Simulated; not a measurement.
```
Co
1.0
     2.48587    0.00000    0.00000
    -1.24294    2.15283    0.00000
     0.00000    0.00000    4.00432
Co
2
Direct
  0.66667 0.33333 0.75000
  0.33333 0.66667 0.25000
```

Space group P6₃/mmc; a cell that goes back to a database of computed crystals (as listed there, or changed since), not necessarily the ambient phase; spin-polarised.

Method: Kohn-Sham DFT of a periodic cell, BLYP with D4, built-in PAW.

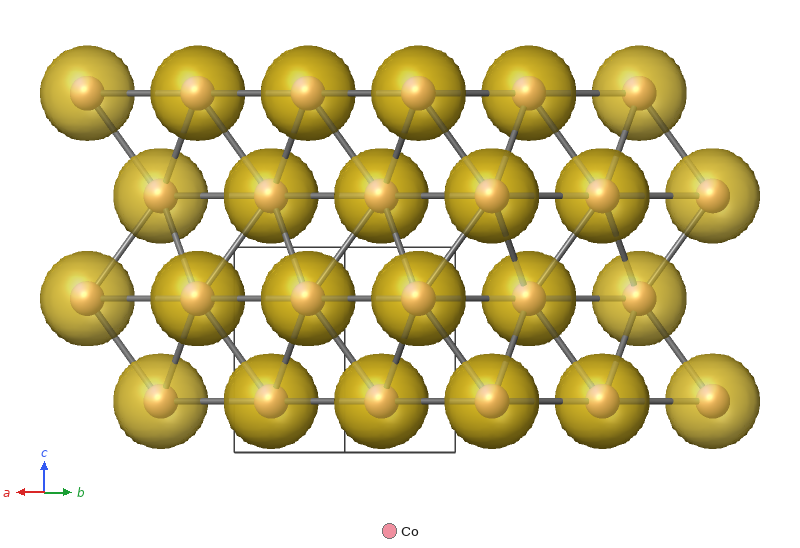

Co. Isosurface of the valence charge density (pseudo) at 0.6 e/Å³ (yellow), seen along [110]. Sticks mark near contacts.

**How is the density connected at this value?**

At this value the density breaks into separate islands; it holds about 85 % of the electrons treated as valence (semicore included). It bridges none of the near contacts. It is pinched off along the shortest Co–Co (2.46 Å) contacts. On the grid the lowest density along these lines, outside the cores, is 0.35 e/Å³ (Co–Co, 2.46 Å).

**Does the calculation make it a metal, or give it a gap?**

It is metallic or semimetallic at this level of theory: no gap opens.

**How are the moments arranged in this solution?**

Parallel moments (a ferromagnetic arrangement) in this solution; site moments Co: +1.6 μB (×2) in one cell of 2 atoms.

Run time: the BLYP+D4 cell relaxation behind this (2 atoms in its input) took 26 s of wall time on 2 threads of Intel Xeon at 2.7 GHz, with a peak memory of 0.39 GiB. Command: `dft run input.yaml --threads 2 --pin off --max-ram 5632MiB --backend cpu --events-out ev --progress --plain --runs-dir out`. The host was shared, and the program was a development build.
